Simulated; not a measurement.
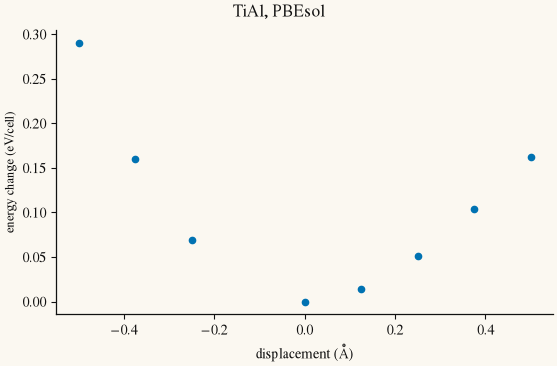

The figure shows the energy change against displacement for TiAl, space group P-6m2 (No. 187).

Structure:
```yaml
crystal:
  lattice:
    - [2.86726, 0.00000, 0.00000]
    - [-1.43363, 2.48312, 0.00000]
    - [0.00000, 0.00000, 4.67808]
  atoms:
    - { symbol: Ti, position: [0.00000, 0.00000, 0.00000] }
    - { symbol: Al, position: [0.33333, 0.66667, 0.50000] }
```

Computed with an electronic-structure code: all atoms of one element of a crystal moved along a line, all else fixed, by plane-wave density functional theory with PAW datasets, free energies less that of the undisturbed cell; scalar-relativistic. Level: PBEsol, no spin polarisation.

- wave cutoff: 420 eV
- k mesh: 18×18×10
- occupations: Gaussian
- smearing width: 0.15 eV
- k shift: (0, 0, 0) (mesh steps)
- start: as given
- moved element: Al
- direction: (0.7071, −0.7071, 0) (Cartesian unit vector)

> Does the undistorted structure sit at the bottom of the curve?

Yes: the energy rises on both sides of the starting structure, which is therefore a minimum along this path.

> What does the calculation give for the harmonic force constant k (E = k x²/2 near the start)?

1.96 eV/Å².

Caveats: reference crystal is not relaxed.

The computed values:

```json
{"displacement (Å)": "-0.500", "energy change (eV/cell)": "0.2901"}
{"displacement (Å)": "-0.375", "energy change (eV/cell)": "0.1600"}
{"displacement (Å)": "-0.250", "energy change (eV/cell)": "0.0686"}
{"displacement (Å)": "0.000", "energy change (eV/cell)": "0.0000"}
{"displacement (Å)": "0.125", "energy change (eV/cell)": "0.0141"}
{"displacement (Å)": "0.250", "energy change (eV/cell)": "0.0513"}
{"displacement (Å)": "0.375", "energy change (eV/cell)": "0.1034"}
{"displacement (Å)": "0.500", "energy change (eV/cell)": "0.1620"}
```

Cost: 8 of the runs behind this (PBEsol single point; inputs of 2 atoms) needed 21 to 91 s of wall time each (median 66 s), on one thread of Intel Xeon at 2.5 GHz (Skylake/Cascade Lake). Launch command: `dft run input.yaml --threads 1 --pin off --max-ram 2560MiB --backend cpu --events-out ev --progress --plain --runs-dir out`. The hosts were shared, so the times are rough. The program was a development build.
